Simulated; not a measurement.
**Ta: single-point calculation**

- system: Ta (Fm-3m, 1 atom in the cell)
- method: DFT PBEsol, scalar-relativistic, plane waves, PAW, no spin polarisation

The structure derives from an entry of the Crystallography Open Database. Figures and captions count atoms from 1; the log counts them from 0 in places.

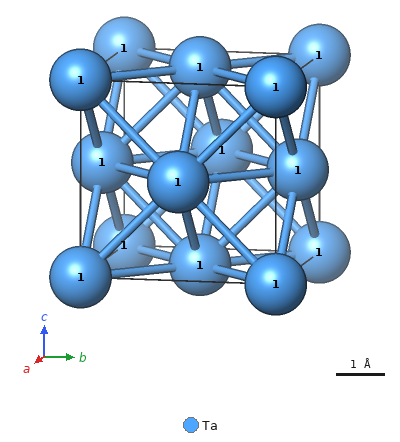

Figure 1. The structure (ball-and-stick view of the cell 4 times as large as that of the calculation, set on its symmetry axes, seen slightly off an axis; atoms are numbered from 1 in the order of the input). An atom can appear more than once, as a periodic image. Near neighbours in the periodic cell (some may lie outside the picture): Ta has 12 Ta at 2.98 Å.

Summary:

- outcome: converged
- space group (tolerance 0.01 Å): Fm-3m (225)
- electrons treated: 13
- free energy: −9806.2286 eV
- Fermi energy: 17.965 eV
- gap on the k-point mesh: none (metallic)
- pressure: −5.95 GPa
- largest force (length of the vector): under 0.001 eV/Å
- hardware: 1 thread of Arm Neoverse V1, 24 GiB of memory available, shared host
- wall time: 5.6 s
- peak memory: 0.34 GiB

Notes:

Spin–orbit coupling is left out, which matters for Ta. The cell is under a tension of 5.9 GPa at this level, so it is not at its volume of zero pressure.

The input:
```yaml
crystal:
  lattice:
    - [0.0, 2.11, 2.11]
    - [2.11, 0.0, 2.11]
    - [2.11, 2.11, 0.0]
  atoms:
    - { symbol: Ta, position: [0.0, 0.0, 0.0] }
basis:
  ecutwfc: 420
kpoints:
  mp_grid: { grid: [22, 22, 22] }
hamiltonian:
  xc: pbesol
scf:
  occupations: { method: gaussian, width: 0.15 }
output:
  forces: true
  stress: true
  eigenvalues: true
  write_density: true
  write_potential: true
  elf: true
  volumetric_format: npy
```

Launch command:
```bash
dft run input.yaml --threads 1 --pin off --max-ram 2560MiB --backend cpu --events-out ev --progress --plain --runs-dir out
```

What the program printed:
```
Engine: dft, aarch64-unknown-linux-gnu
Pseudopotentials: kind: paw
Pseudopotential: Ta, paw, valence charge 13, recommended cutoff 420 eV (normal), Ta.paw
Functional definition: PBEsol
  exchange = pbesol_x
  correlation = pbesol_c
Crystal: 1 atoms, lattice volume = 18.788 Å³
Basis set: ecut = 420 eV, 339 PW (Γ), exchange–correlation on 40×40×40 points (8 copies of the dense FFT grid, shifted against one another)
Bands: 11, of which v1, the nominal top of the filled ones, is band 7 counted from 1 (6 counted from 0)
Symmetry: 48 space group operations
Space group: Fm-3m (ITA 225), of the structure as read, at distance tolerance 2.7e-5 Å
k-points: 328 of 10648
Non-local potential: Ta, projectors of the file, l = 0: 3, l = 1: 2, l = 2: 2, l = 3: 1
PAW form: soft (Blöchl's): semilocal exchange-correlation on the pseudo side does not see the compensation charge
PAW frozen core: Ta, regenerated for the run's functional, and the local potential with it (the file was generated under x = pbe(κ = 0.804, μ = 0.2195149727645171), c = pbe(β = 0.06672455060314922))
PAW one-centre angular grid: Ta, 590 points (default); XC on 64 Gauss nodes
Initial density: superposition of atomic densities (neutral atoms: chi_scale 0, normalization atom), corrected by the library's trained network
Initial wavefunctions: pseudopotential atomic-orbital guess
Functional: x = pbesol(κ = 0.804, μ = 0.12345679012345678), c = pbesol(β = 0.046)
SCF iter   1: F=—  HF=-9806.228631 eV  |F-HF|=—  |Δ(HF+E_count)|=         —  Δρ=2.63e-3  dr2=5.04e-4  ethr=1.77e-3  ⟨swp⟩=5.1  Hψ=19967  notcnv=0
preconditioner: auto → none  [metal: Δε(μ)=0.009 eV  Ē_g=7.823 eV  σ=0.150 eV  W_gap=0.03  n_scr=0 (ndim 8)  ℏωp=19.2 eV  f_vac=0.000  D(μ)=1.26/eV (n_scr^D=14)]
SCF iter   2: F=—  HF=-9806.228545 eV  |F-HF|=—  |Δ(HF+E_count)|=   8.63e-5  Δρ=1.35e-3  dr2=9.88e-5  ethr=3.88e-6  ⟨swp⟩=2.2  Hψ=7951  notcnv=0
SCF iter   3: F=—  HF=-9806.228602 eV  |F-HF|=—  |Δ(HF+E_count)|=   5.65e-5  Δρ=1.87e-4  dr2=1.82e-6  ethr=7.60e-7  ⟨swp⟩=1.1  Hψ=3627  notcnv=0
iter 4 did not close the SCF: its close was put off for the readings that it lacked (scf_convergence_deferred on its scf_iter line)
SCF iter   4: F=-9806.228603 eV  HF=-9806.228603 eV  |F-HF|=2.55e-11  |Δ(HF+E_count)|=   1.41e-6  Δρ=4.08e-5  dr2=8.54e-8  ethr=1.40e-8  ⟨swp⟩=2.6  Hψ=5536  notcnv=0
iter 5 did not close the SCF: its close was put off for the readings that it lacked (scf_convergence_deferred on its scf_iter line)
SCF iter   5: F=-9806.228603 eV  HF=-9806.228603 eV  |F-HF|=1.21e-9  |Δ(HF+E_count)|=   5.93e-9  Δρ=5.65e-6  dr2=2.81e-9  ethr=6.57e-10  ⟨swp⟩=2.1  Hψ=5485  notcnv=0
SCF iter   6: F=-9806.228603 eV  HF=-9806.228603 eV  |F-HF|=1.06e-10  |Δ(HF+E_count)|=  8.91e-10  Δρ=1.69e-6  dr2=2.07e-10  ethr=2.16e-11  ⟨swp⟩=5.7  Hψ=16562  notcnv=0
SCF 1 converged in 6 iterations: F = -9806.228603 eV  dr2 = 2.07e-10
  greatest PAW one-centre occupation: 1.000 electrons in one spin orbital (limit 2), on the Ta atom at site 0 (counted from 0), in its partial waves of l = 0
```

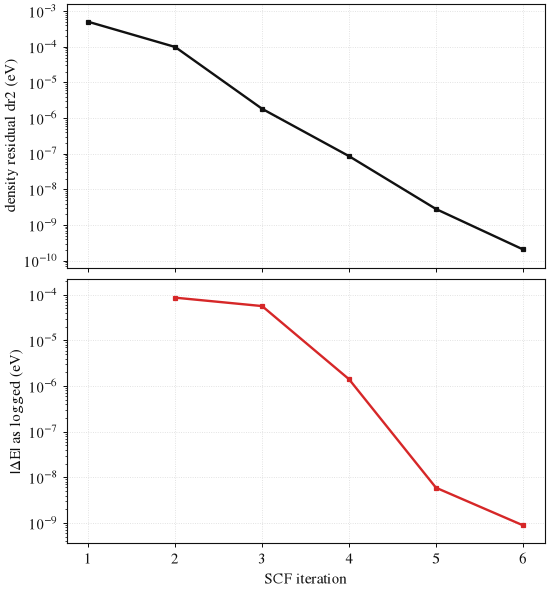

Figure 2. Convergence of the self-consistent field: density residual dr2 and size of the energy change against the SCF iteration. The residual falls at every step.

```
SCF converged after 6 iterations
Free energy (F): -9806.228603 eV
Harris-Foulkes:  -9806.228603 eV  (|F-HF|=1.06e-10)
Internal energy: -9806.214432 eV  (E = F + TS)
E sigma→0 (E₀):  -9806.221518 eV
Entropy (-TS):   -0.014171 eV (-14.171 meV/atom)
Fermi energy:    17.965249 eV
--- Per-component energies (eV) ---
  E_band       = -116.991359
  E_kinetic    = 364.633270
  E_local      = -573.935776  (includes V_loc(G=0)·N_el)
  E_nonlocal   = 16.826525
  E_hartree    = 196.575012
  E_xc         = -216.378558
  E_vxc        = -203.009846  (∫ρ·V_xc dr)
  E_paw        = -8272.176476  (= ΣΔE_a)
  E_vpaw       = -114.655629  (= ΣTr[D̂ρ^β])
  E_aug_tail   = 0.000158  (compensation charges beyond the density's cutoff)
  E_ewald      = -1321.972233
  E_core_change = 0.213646  (= ΣΔE_core)
  E_smearing   = -0.014171  (= −TS)
  E_closure    = 0.000000  (closes the sum)
  Σ components = -9806.228603   (vs F -9806.228603, Δ=0.00e0)
--- Forces (eV/Å), atoms counted from 1 ---
  atom   1  Ta     0.00000000     0.00000000     0.00000000
  max |Σ_I F_I| component: 1.48e-31 eV/Å
--- Stress (GPa, compression-positive) ---
       -5.948600      -0.000000      -0.000000
       -0.000000      -5.948600      -0.000000
       -0.000000       0.000000      -5.948600
  P = ⅓ Tr σ = -5.9486 GPa (-59.486 kbar)
--- Band table (eV; the first three rows and the last of 328) ---
  k-point 0: bands = ["-49.5775", "-15.5763", "-15.5763", "-15.5763", "9.8442", "18.3995", "18.3995", "18.3995", "21.3874", "21.3874", "30.1458"]
  k-point 1: bands = ["-49.5758", "-15.5984", "-15.5791", "-15.5791", "9.9273", "18.3261", "18.4399", "18.4399", "21.3468", "21.3468", "30.3200"]
  k-point 2: bands = ["-49.5706", "-15.6628", "-15.5873", "-15.5873", "10.1713", "18.1263", "18.5510", "18.5510", "21.2446", "21.2446", "30.8067"]
  k-point 327: bands = ["-49.4597", "-16.2875", "-16.2037", "-15.9595", "15.1500", "16.4491", "17.1916", "20.0019", "24.4476", "27.6868", "27.9402"]
```

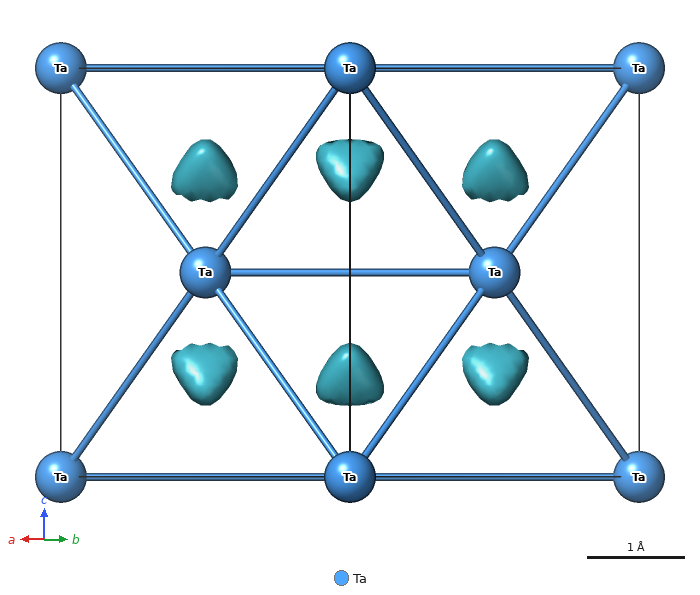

Figure 3. Isosurface of the electron localisation function at 0.6 (cyan), seen along [110]. Only the valence region is drawn (cores and ρ < 0.01 e/Å³ removed). Sticks mark near contacts. The outline is the cell set on symmetry axes. Values along some short contacts: Ta–Ta (2.98 Å): the ELF is about 0.30 at the midpoint (no localised pair between them). The fields are those of the smooth PAW valence density.

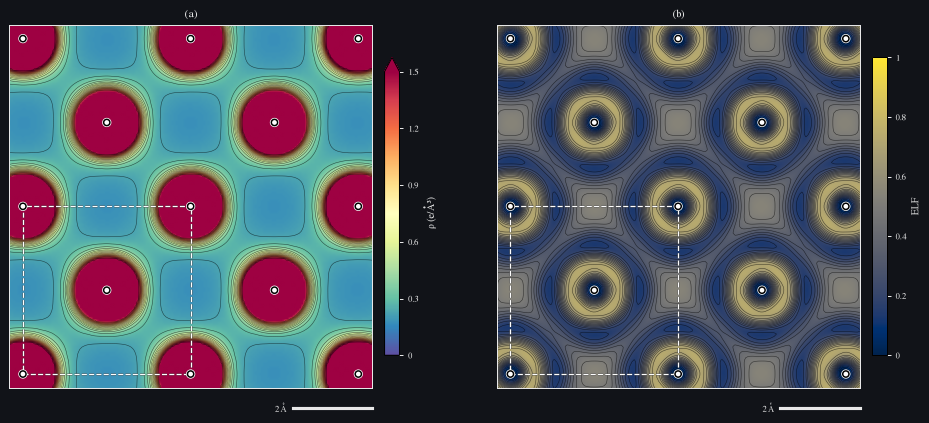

Figure 4. (a) valence electron density; (b) electron localisation function on the (010) plane of the conventional cell. Circles mark the nuclei in the plane (Ta). Atoms in the plane: Ta. Ta–Ta (2.98 Å): the density is about 0.27 e/Å³ at the midpoint; the ELF is about 0.30 at the midpoint (no localised pair between them). Away from the nuclei the density in this plane falls to 0.17 e/Å³ at its lowest. The strong features right at Ta lie inside the PAW spheres (semicore, d or f shells) and say nothing about bonding.
